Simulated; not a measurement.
Consider MgNi3C.

Input file:

```
crystal:
  lattice:
    - [3.7800616725, 0.0, 0.0]
    - [0.0, 3.7800616725, 0.0]
    - [0.0, 0.0, 3.7800616725]
  atoms:
    - { symbol: Mg, position: [0.0, 0.0, 0.0] }
    - { symbol: Ni, position: [0.0, 0.5, 0.5] }
    - { symbol: Ni, position: [0.5, 0.0, 0.5] }
    - { symbol: Ni, position: [0.5, 0.5, 0.0] }
    - { symbol: C, position: [0.5, 0.5, 0.5] }
basis:
  ecutwfc: 420
kpoints:
  mp_grid: { grid: [10, 10, 10] }
hamiltonian:
  xc: pbe
scf:
  occupations: { method: gaussian, width: 0.1 }
output:
  forces: true
  stress: true
  eigenvalues: true
  write_density: true
  write_potential: true
  elf: true
  volumetric_format: npy
```

Run with:

```sh
dft run input.yaml --threads 2 --pin off --max-ram 5120MiB --backend cpu --events-out ev --progress --plain --runs-dir out
```

Below, planes, directions and counts refer to the conventional cell (a = 3.78 Å, b = 3.78 Å, c = 3.78 Å, α = 90.00°, β = 90.00°, γ = 90.00°).

Space group Pm-3m; changed on purpose from its base cell (volume × 0.97); computed pressure about 6 GPa in this cell; computed without spin polarisation.

The calculation used an electronic-structure code, DFT PBE, scalar-relativistic, plane waves, PAW.

> Predict the valence pseudo-density and electron localisation function between the atoms.

Ni–C (1.89 Å): ρ is about 0.82 e/Å³ halfway; the ELF peaks at about 0.75 in the valence shell of C, 0.6 Å from its nucleus, and is about 0.35 at the midpoint.
Mg–Ni (2.67 Å): ρ at the midpoint is about 0.18 e/Å³, with its minimum of 0.15 e/Å³ about 1.1 Å from Mg; the ELF is about 0.30 at the midpoint; no localised pair shows between them.

> Metal or insulator at this level of theory?

It has no gap at the Fermi level at this level of theory.

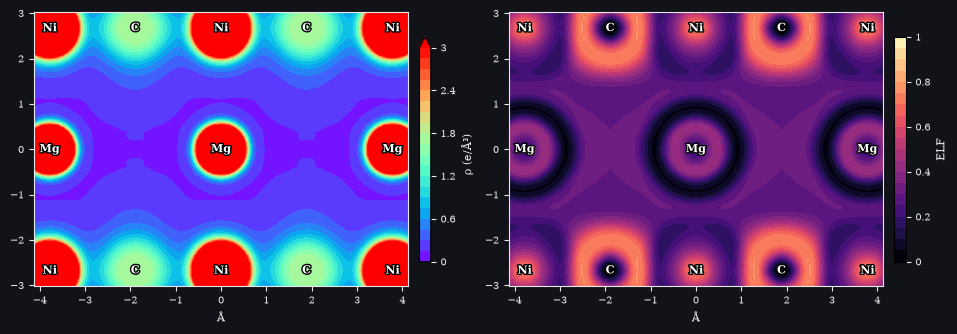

Computed valence pseudo-density and electron localisation function on the (011) plane of the conventional cell, in this order. 

Core electrons are frozen (PAW), and the valence fields are smoothed inside the atomic spheres.
